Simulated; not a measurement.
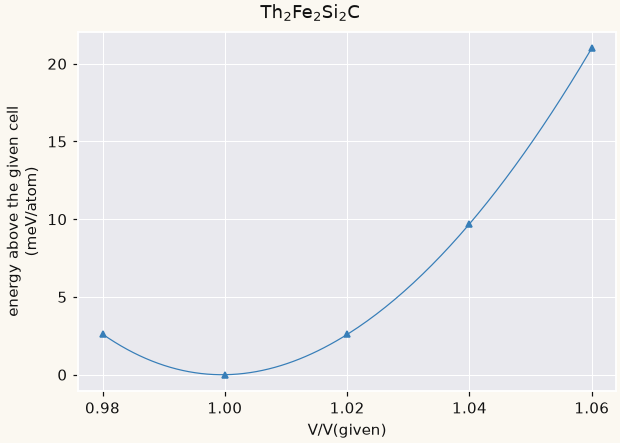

The picture above shows the energy above the given cell against V/V(given) for Th₂Fe₂Si₂C, space group C2/m (No. 12).

Starting cell:
```yaml
crystal:
  lattice:
    - [5.40098, -1.98582, -0.03253]
    - [5.40098, 1.98582, -0.03253]
    - [-4.52520, 0.00000, 5.34968]
  atoms:
    - { symbol: C, position: [0.00000, 0.00000, 0.00000] }
    - { symbol: Fe, position: [0.80467, 0.80467, 0.92139] }
    - { symbol: Fe, position: [0.19533, 0.19533, 0.07861] }
    - { symbol: Si, position: [0.83055, 0.83055, 0.27778] }
    - { symbol: Si, position: [0.16945, 0.16945, 0.72222] }
    - { symbol: Th, position: [0.43852, 0.43852, 0.69946] }
    - { symbol: Th, position: [0.56148, 0.56148, 0.30054] }
```

Computed with an electronic-structure code: plane-wave density functional theory, PAW datasets, Gaussian smearing 0.05 eV: equation of state, the given zero-pressure cell scaled in volume with shape and atoms relaxed (as far as symmetry leaves them free). Level: PBE with D4, collinear spin, no spin-orbit coupling. The state reached is without moments.

exact exchange fraction 0; fraction rule fixed; exchange screening 0 1/Å; wave cutoff 420 eV; k mesh 6×6×4.

V(given) is 16.31 Å³/atom.

From this curve and the settings, what does the calculation give for the pressure at the same points?

The pressure falls from 2.66 GPa at V/V(given) 0.98 to −6.59 GPa at 1.06, and changes sign near 1.00.

```json
{"V/V(given)": "0.98", "pressure (GPa)": "2.66"}
{"V/V(given)": "1.00", "pressure (GPa)": "-0.01"}
{"V/V(given)": "1.02", "pressure (GPa)": "-2.40"}
{"V/V(given)": "1.04", "pressure (GPa)": "-4.56"}
{"V/V(given)": "1.06", "pressure (GPa)": "-6.59"}
```

Caveats: no spin-orbit coupling, which matters for these elements; in some of the runs the starting moments died away.

Time and hardware: 5 of the runs behind this (inputs of 7 atoms) needed 40 to 47 s of wall time each (median 41 s), on 8 threads of Arm Neoverse V2. Launch command: `dft run input.yaml --threads 8 --pin off --max-ram 12288MiB --backend cpu --events-out ev --progress --plain --runs-dir out`. The hosts were shared, so the times are rough. The program was a development build.
